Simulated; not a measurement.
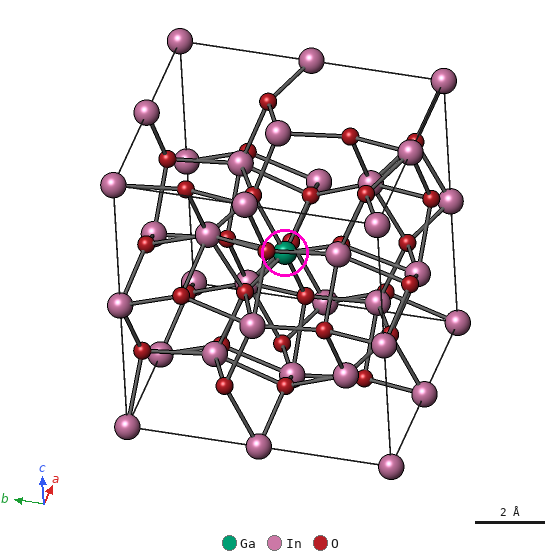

We look at a ball-and-stick model of the crystal from a general direction. The supercell is drawn as a box. The host is In$_{2}$O$_{3}$, in a cell of 40 sites, and the cell is neutral. A ring marks the defect's site.

What imperfection does the supercell contain?

Answer. Gallium on an indium site (a substitutional impurity). It is bonded to six O in a distorted octahedral arrangement at about 2.0 to 2.2 Å.

The atoms were relaxed in the host's cell with DFT PBE, scalar-relativistic, plane waves, PAW.

Run time: the PBE relaxation behind this (40 atoms in its input) took 52 s on 8 threads of Arm Neoverse V1, with a peak memory of 1.5 GiB. The machine was shared with other jobs. The program was a development build.
